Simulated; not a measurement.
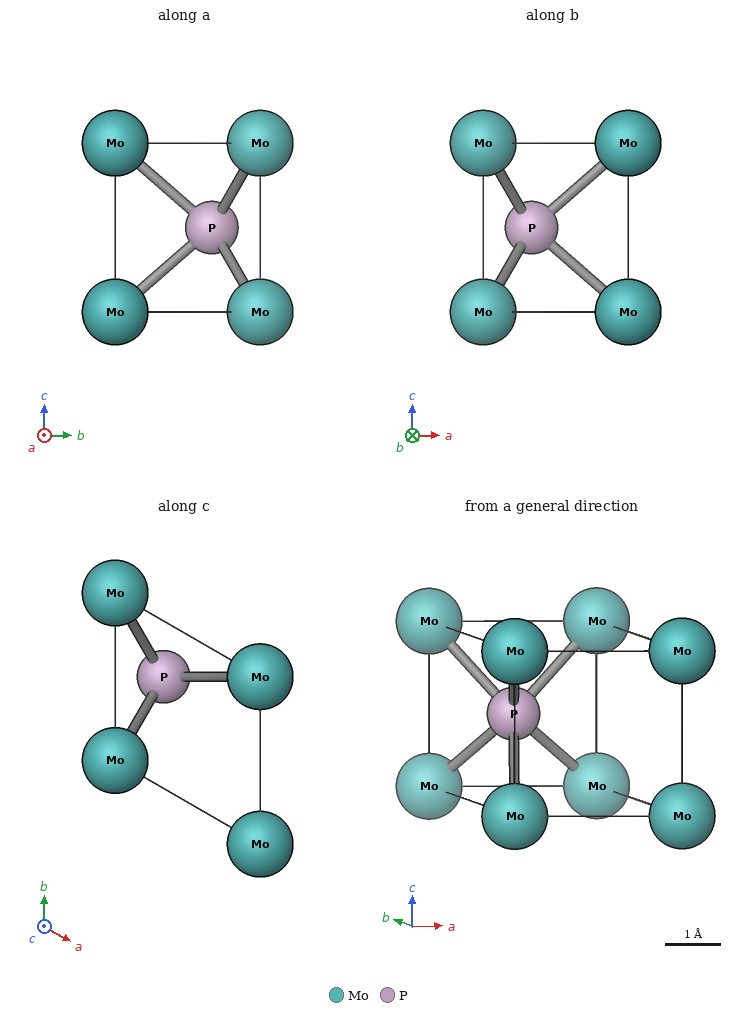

A ball-and-stick rendering, viewed along the a axis, along the b axis, along the c axis and from a general direction. The outline marks the conventional unit cell.

Size of the cell: a = 3.095 Å, b = 3.095 Å, c = 3.120 Å, α = 90.00°, β = 90.00°, γ = 120.00°.

Q: Formula?

A: MoP. The cell holds 1 Mo, 1 P, counting shared atoms by their share.

Q: Give the space group.

A: P-6m2 (No. 187), with Mo on 1a and P on 1d.

Q: Give the prototype.

A: Tungsten carbide (WC) type.

Q: Give the coordination environment of P.

A: Each P has six Mo in a trigonal prismatic arrangement at about 2.4 Å.

Q: Is the bonded network molecular, chain-like, layered or three-dimensional?

A: The bonds build a three-dimensional framework.

Its origin is a structure as deposited in the Crystallography Open Database. The cell was then strained or its atoms displaced on purpose. The program was used for an electronic-structure calculation on it.

Cost: the PBEsol phonon run behind this took 96 s of wall time on one thread of Arm Neoverse V2, with a peak memory of 0.99 GiB. The command was `dft run input.yaml --threads 1 --pin off --max-ram 3072MiB --backend cpu --events-out ev --progress --plain --runs-dir out`. The host was shared, and the program was a development build.
